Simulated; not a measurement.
**Run report: ZnO, molecular dynamics (part 3 of 3)**

ZnO (P6₃/mmc, 24 atoms in the cell); DFT PBE, scalar-relativistic, plane waves, PAW, no spin polarisation; cutoff 420 eV, 6×6×1 k-mesh, Fermi–Dirac smearing of 0.1723 eV. The structure derives from a Materials Project entry. It belongs to a series of runs on one base structure; here: dynamics (NVT, Langevin thermostat) at 2000 K, volume × 1.12.

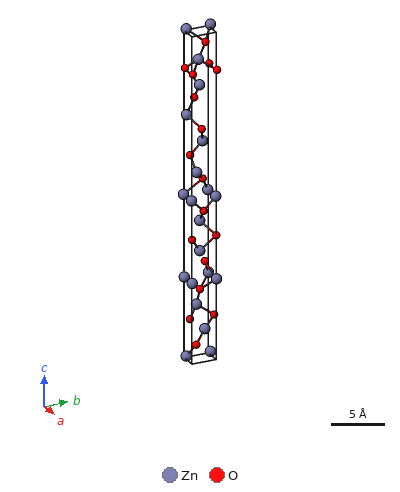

Fig. 1: The geometry at step 19 of the log (ball-and-stick view of the cell of the calculation, seen slightly off an axis).

### Trajectory as extended XYZ, continued
```
24
Lattice="3.1639 0.0000 0.0000 -1.5820 2.7400 0.0000 0.0000 0.0000 31.5551" Properties=species:S:1:pos:R:3:forces:R:3 step=9 time_fs=18.0 energy=-46634.96356 temperature=1421.6 pressure_GPa=-7.39
Zn    1.6965    1.0474   10.6451   -0.3317   0.1241  -1.7997
Zn    0.0599    1.7317   20.9168    0.0202   0.6708   0.1694
Zn   -0.1563    1.6999   26.1794    1.1115   0.7011   2.2563
Zn    1.5259    0.8608    5.3880    0.0722   0.0942  -1.1022
Zn    1.4950    0.9720   28.9612    0.2553  -0.1564   0.2959
Zn   -0.0288    1.9251    2.6443    0.0076  -0.0067   0.1328
Zn    0.1105    1.6290   13.1896    0.2625   0.2109  -0.7631
Zn    1.6050    0.8971   18.2227   -0.0690  -0.0316   1.5828
Zn    0.0445    0.0593   23.6109   -0.0431  -0.0722  -0.4122
Zn   -0.0259   -0.0071    7.7796   -0.0114  -0.3547   1.8978
Zn   -0.0116   -0.0067   15.8384   -0.2648  -0.0396  -1.3374
Zn    0.1160    0.0711    0.0275   -0.2990   0.0496  -0.3448
O     1.7186    1.1351   14.3521   -0.0094  -0.0004   1.3358
O    -0.1872    1.9430   17.0780    0.2727  -0.2280  -0.4065
O    -0.0544    1.9415   30.3598    0.1074  -0.0580  -0.0111
O     1.7035    0.8863    1.2444    0.1526   0.0262   1.1269
O     1.8116    1.0944   22.2844   -0.0164   0.1371   0.7277
O    -0.0099    1.9242    9.1255   -0.1241   0.3249   1.0466
O     0.0279    1.6157    6.6208    0.0632   0.0487  -1.2791
O     1.5999    0.9253   25.2373   -1.3068  -0.8085  -1.6177
O     0.1249    0.2585   19.6647    0.1401  -0.4928  -0.8062
O    -0.1738    0.0716   11.7642    0.1599  -0.2392   0.9708
O    -0.2084    0.0025    4.0739   -0.0891  -0.0876  -0.4248
O     0.0196   -0.0021   27.9262   -0.0603   0.1881  -1.2379
24
Lattice="3.1639 0.0000 0.0000 -1.5820 2.7400 0.0000 0.0000 0.0000 31.5551" Properties=species:S:1:pos:R:3:forces:R:3 step=12 time_fs=24.0 energy=-46634.45829 temperature=1708.8 pressure_GPa=-4.50
Zn    1.7338    1.0821   10.6518   -0.3827   0.2906  -1.9078
Zn    0.0841    1.7194   20.8930   -0.0904   1.9348   1.3062
Zn   -0.1871    1.6652   26.1574    1.1385   0.7637   2.2564
Zn    1.5080    0.8467    5.4135    0.0601   0.1345  -1.2886
Zn    1.4681    0.9958   28.9638    0.2852  -0.2808   0.3215
Zn   -0.0249    1.9544    2.6598    0.0353  -0.1068   0.3605
Zn    0.1583    1.5729   13.2142    0.5679   0.3042  -1.3125
Zn    1.6265    0.8737   18.1774   -0.0900   0.0394   1.9486
Zn    0.0548    0.1078   23.5748    0.0866  -0.0379  -0.3303
Zn   -0.0166   -0.0109    7.7607   -0.0410  -0.3873   2.0102
Zn    0.0001   -0.0099   15.8340   -0.4615   0.0327  -1.6115
Zn    0.1581    0.1013    0.0640   -0.3045   0.0511  -0.5349
O     1.7906    1.2335   14.3280   -0.2957  -0.0571   1.8628
O    -0.2209    1.9745   17.0573    0.4477  -0.4048  -0.2381
O    -0.0208    1.9692   30.3697    0.0679  -0.0331   0.3162
O     1.7438    0.8530    1.3246    0.1639   0.1294   0.7475
O     1.8644    1.1351   22.2941   -0.0487   0.2047   0.8646
O    -0.0265    1.9461    9.1010   -0.2142   0.3411   1.0949
O     0.0492    1.5942    6.5997    0.0695   0.0805  -0.9193
O     1.5448    0.8654   25.2923   -1.4382  -0.9589  -1.7708
O     0.1624    0.3791   19.7028    0.3142  -1.7236  -2.2630
O    -0.2146    0.0911   11.7840    0.2224  -0.4517   0.9122
O    -0.3135    0.0133    4.1290   -0.0113  -0.1652  -0.6259
O     0.0142   -0.0106   27.9538   -0.0812   0.3006  -1.1989
24
Lattice="3.1639 0.0000 0.0000 -1.5820 2.7400 0.0000 0.0000 0.0000 31.5551" Properties=species:S:1:pos:R:3:forces:R:3 step=16 time_fs=32.0 energy=-46634.45781 temperature=1665.6 pressure_GPa=-2.41
Zn    1.7642    1.0926   10.6308   -0.1545   0.1893  -1.6747
Zn    0.1435    1.7232   20.8740   -0.3848   2.6295   2.1063
Zn   -0.2225    1.6119   26.1661    0.3240   0.4124   1.7775
Zn    1.4584    0.8518    5.4132   -0.0930   0.2967  -1.1014
Zn    1.4028    1.0405   28.9788    0.5022  -0.1715   0.3385
Zn    0.0191    1.9887    2.6863   -0.0334  -0.5750   0.8518
Zn    0.2021    1.5083   13.2111    0.9441   0.3562  -1.2900
Zn    1.6207    0.8478   18.1544   -0.0696   0.1489   1.6947
Zn    0.0873    0.1836   23.4934    0.4280   0.0106   0.3362
Zn    0.0144    0.0053    7.7569   -0.0658  -0.4013   1.8072
Zn    0.0168   -0.0243   15.7948   -0.4415   0.4478  -0.9052
Zn    0.2092    0.1368    0.1451   -0.2270   0.0559  -1.0919
O     1.8844    1.3778   14.3858   -0.6563  -0.4339   1.3380
O    -0.2475    1.9424   17.0808    0.4646  -0.3750  -0.4034
O     0.0323    2.0331   30.3457   -0.0663   0.0263   1.1479
O     1.7887    0.7963    1.4703    0.1685   0.5942  -0.2079
O     1.9024    1.1960   22.3253   -0.0419   0.2980   0.4454
O    -0.0431    1.9932    9.1359   -0.2116   0.4002   0.9132
O     0.0086    1.5776    6.5555   -0.0556   0.0822   0.0031
O     1.4109    0.7721   25.3429   -0.8077  -0.7214  -1.6532
O     0.2581    0.4943   19.6592    0.4438  -2.5727  -2.6932
O    -0.2365    0.0804   11.8547   -0.0244  -0.5267   0.4314
O    -0.4426   -0.0088    4.2074    0.3511  -0.3690  -0.9356
O     0.0300    0.0259   27.9759   -0.2927   0.1986  -1.2345
24
Lattice="3.1639 0.0000 0.0000 -1.5820 2.7400 0.0000 0.0000 0.0000 31.5551" Properties=species:S:1:pos:R:3:forces:R:3 step=19 time_fs=38.0 energy=-46634.65682 temperature=1697.9 pressure_GPa=-1.29
Zn    1.7928    1.0959   10.6210   -0.1306   0.1638  -1.4841
Zn    0.1885    1.7567   20.8678   -0.4352   1.3620   0.7471
Zn   -0.2419    1.5690   26.1841   -0.1578   0.0820   1.3930
Zn    1.4231    0.8603    5.3978   -0.1421   0.3506  -0.9416
Zn    1.3522    1.0714   28.9786    0.6726   0.1406   0.3359
Zn    0.0546    2.0094    2.7032   -0.2299  -1.3002   1.1019
Zn    0.2205    1.4738   13.2016    0.8846   0.5365  -0.7243
Zn    1.6260    0.8299   18.1471    0.0969   0.1655   1.1206
Zn    0.1103    0.2239   23.4347    0.6922   0.0905   1.1501
Zn    0.0341    0.0233    7.7862   -0.0206  -0.2759   1.2742
Zn    0.0192   -0.0474   15.7513   -0.4659   1.3720   0.6991
Zn    0.2637    0.1536    0.1905   -0.2806   0.1000  -1.2631
O     1.9280    1.4339   14.4635   -0.3761  -1.3771  -0.2443
O    -0.2596    1.8832   17.1289    0.4761  -0.1604  -1.0294
O     0.0381    2.0873   30.3526   -0.0417   0.0118   1.2582
O     1.7869    0.7589    1.5614    0.2273   1.2696  -1.0552
O     1.9379    1.2547   22.3727   -0.0765   0.2866  -0.2912
O    -0.0427    2.0378    9.2088   -0.1652   0.4310   0.5719
O    -0.0451    1.5680    6.5109   -0.2155  -0.0440   0.9827
O     1.3244    0.6727   25.3322   -0.3733  -0.4592  -1.6079
O     0.3485    0.5133   19.5693    0.0550  -1.5248  -0.3228
O    -0.2769    0.0843   11.9182   -0.1190  -0.7574   0.0980
O    -0.5202   -0.0659    4.2378    0.6745  -0.3911  -0.7632
O     0.0540    0.0824   27.9309   -0.5492  -0.0725  -1.0057
24
Lattice="3.1639 0.0000 0.0000 -1.5820 2.7400 0.0000 0.0000 0.0000 31.5551" Properties=species:S:1:pos:R:3:forces:R:3 step=22 time_fs=44.0 energy=-46634.60883 temperature=1462.0 pressure_GPa=-0.34
Zn    1.8319    1.0863   10.6072   -0.1481   0.1364  -1.0644
Zn    0.2317    1.7994   20.8582   -0.4433   0.5879  -0.0998
Zn   -0.2693    1.5277   26.2167   -0.2009  -0.1605   0.7336
Zn    1.3960    0.8845    5.3839   -0.0496   0.1943  -0.8457
Zn    1.3133    1.0725   28.9638    0.7149   0.3484   0.5275
Zn    0.0557    1.9965    2.7150   -0.4163  -1.8622   1.1802
Zn    0.2279    1.4658   13.1822    0.9882   0.8972  -0.0786
Zn    1.6387    0.8027   18.1465    0.6790   0.3488   0.1732
Zn    0.1471    0.2783   23.4025    0.8365   0.1170   1.7731
Zn    0.0594    0.0517    7.8185    0.0463  -0.1644   0.7409
Zn    0.0255   -0.0560   15.7298   -0.6224   2.1007   1.6240
Zn    0.3170    0.1617    0.2254   -0.4573   0.1746  -1.3260
O     1.9464    1.4871   14.4729   -0.1934  -2.0602  -1.1083
O    -0.2699    1.8458   17.1360    0.5117  -0.1963  -1.2331
O     0.0276    2.1140   30.4106    0.1321  -0.0942   0.7535
O     1.7852    0.7094    1.6086    0.3433   1.8467  -1.4345
O     1.9830    1.3182   22.4030   -0.1063   0.2262  -0.9304
O    -0.0533    2.0912    9.2785   -0.1362   0.4537   0.2010
O    -0.1032    1.5864    6.4867   -0.3322  -0.2038   1.6625
O     1.2660    0.5637   25.2634   -0.3035  -0.2115  -1.2932
O     0.4527    0.4974   19.5135   -0.6291  -0.9600   1.7619
O    -0.3163    0.1083   11.9855   -0.2529  -1.1110  -0.6292
O    -0.5772   -0.1473    4.2580    0.7870  -0.1828  -0.4817
O     0.0475    0.1498   27.8566   -0.7474  -0.2251  -0.6065
24
Lattice="3.1639 0.0000 0.0000 -1.5820 2.7400 0.0000 0.0000 0.0000 31.5551" Properties=species:S:1:pos:R:3:forces:R:3 step=25 time_fs=50.0 energy=-46634.68809 temperature=1790.4 pressure_GPa=0.97
Zn    1.8813    1.0888   10.5786   -0.1076  -0.0074  -0.3371
Zn    0.2491    1.8289   20.8264   -0.4720   0.3163  -0.1140
Zn   -0.2826    1.4715   26.2367   -0.2012   0.0722  -0.4006
Zn    1.3789    0.9178    5.3806   -0.0018  -0.0033  -0.7161
Zn    1.2855    1.0627   28.9369    0.6877   0.3314   0.8593
Zn    0.0502    1.9715    2.7263   -0.4964  -2.0093   1.0617
Zn    0.2347    1.4799   13.1482    0.9910   1.0466   0.5012
Zn    1.6578    0.7954   18.1503    0.9424   0.3672  -0.5411
Zn    0.1791    0.3448   23.3951    0.7716  -0.0226   1.7456
Zn    0.0908    0.0903    7.8315    0.1440  -0.1915   0.5568
Zn    0.0480   -0.0398   15.7374   -0.4949   1.7216   0.8001
Zn    0.3484    0.1846    0.2699   -0.8328   0.3546  -1.1871
O     1.9552    1.4930   14.4436   -0.3423  -1.6047  -0.3790
O    -0.2598    1.7990   17.1099    0.5774  -0.1719  -0.9121
O     0.0151    2.1494   30.5357    0.5027  -0.2941  -0.2558
O     1.7977    0.6958    1.6530    0.4730   2.0670  -1.3040
O     2.0143    1.3684   22.4183   -0.1129   0.2335  -1.4169
O    -0.0853    2.1507    9.3284   -0.1360   0.5098  -0.2612
O    -0.1441    1.5734    6.4803   -0.3959  -0.2237   2.0608
O     1.2283    0.4552   25.1538   -0.1696  -0.1596  -0.4531
O     0.5193    0.4483   19.4975   -0.9420  -0.8218   2.5823
O    -0.3484    0.1015   12.0429   -0.3694  -1.1357  -1.5277
O    -0.6466   -0.1981    4.2928    0.8026   0.0102  -0.5484
O     0.0210    0.2317   27.7721   -0.8173  -0.3850   0.1864
```

The run was set up as follows.

### The input
```yaml
crystal:
  lattice:
    - [3.1639036325, 0.0, 0.0]
    - [-1.5819518163, 2.7400209208, 0.0]
    - [0.0, 0.0, 31.5551376817]
  atoms:
    - { symbol: Zn, position: [0.6666666667, 0.3333333333, 0.3347623791] }
    - { symbol: Zn, position: [0.3333333333, 0.6666666667, 0.6652376209] }
    - { symbol: Zn, position: [0.3333333333, 0.6666666667, 0.8347623791] }
    - { symbol: Zn, position: [0.6666666667, 0.3333333333, 0.1652376209] }
    - { symbol: Zn, position: [0.6666666667, 0.3333333333, 0.9173884444] }
    - { symbol: Zn, position: [0.3333333333, 0.6666666667, 0.0826115556] }
    - { symbol: Zn, position: [0.3333333333, 0.6666666667, 0.4173884444] }
    - { symbol: Zn, position: [0.6666666667, 0.3333333333, 0.5826115556] }
    - { symbol: Zn, position: [0.0, 0.0, 0.75] }
    - { symbol: Zn, position: [0.0, 0.0, 0.25] }
    - { symbol: Zn, position: [0.0, 0.0, 0.5] }
    - { symbol: Zn, position: [0.0, 0.0, 0.0] }
    - { symbol: O, position: [0.6666666667, 0.3333333333, 0.4586977563] }
    - { symbol: O, position: [0.3333333333, 0.6666666667, 0.5413022437] }
    - { symbol: O, position: [0.3333333333, 0.6666666667, 0.9586977563] }
    - { symbol: O, position: [0.6666666667, 0.3333333333, 0.0413022437] }
    - { symbol: O, position: [0.6666666667, 0.3333333333, 0.7062670046] }
    - { symbol: O, position: [0.3333333333, 0.6666666667, 0.2937329954] }
    - { symbol: O, position: [0.3333333333, 0.6666666667, 0.2062670046] }
    - { symbol: O, position: [0.6666666667, 0.3333333333, 0.7937329954] }
    - { symbol: O, position: [0.0, 0.0, 0.623900058] }
    - { symbol: O, position: [0.0, 0.0, 0.376099942] }
    - { symbol: O, position: [0.0, 0.0, 0.123900058] }
    - { symbol: O, position: [0.0, 0.0, 0.876099942] }
basis:
  ecutwfc: 420
kpoints:
  mp_grid: { grid: [6, 6, 1], shift: [0.5, 0.5, 0.0] }
hamiltonian:
  xc: pbe
scf:
  occupations: { method: fermi_dirac, width: 0.1723 }
  lower_state_search: "off"
  convergence: { dr2_threshold: 1.0e-07 }
output:
  forces: true
  stress: true
md:
  timestep: 2.0
  n_steps: 25
  ensemble: nvt_langevin
  temperature: 2000.0
  initial_velocities: maxwell_boltzmann
  seed: 88975
  friction: 0.02
```

Launch command:
```bash
dft run input.yaml --threads 4 --pin off --max-ram 9216MiB --backend cpu --events-out ev --progress --plain --runs-dir out
```

### Results in brief

- outcome: finished
- mean temperature over the second half: 1716 K
- trajectory: 25 steps, 50 fs
- ensemble: nvt_langevin
- temperature in the input: 2000.0 K
- time step: 2.0 fs
- space group of the start (tolerance 0.01 Å): P6₃/mmc (194)
- electrons treated: 216
- potential energy (free energy of the electrons) (last step): −46634.6881 eV
- Fermi energy (last step): 8.671 eV
- pressure (without the kinetic term) (last step): −1.20 GPa
- largest force (length of the vector) (last step): 2.869 eV/Å
- hardware: 4 threads of AMD EPYC (Zen 3), 189 GiB of memory available, shared host
- wall time: 30 min (CPU time 85 min)
- peak memory: 1.6 GiB

The program warns: the SCF threshold is looser than advised for the printed stress. So short a trajectory is not equilibrated. The logged temperature at the start can lie below the typed one, since it is counted over all degrees of freedom.
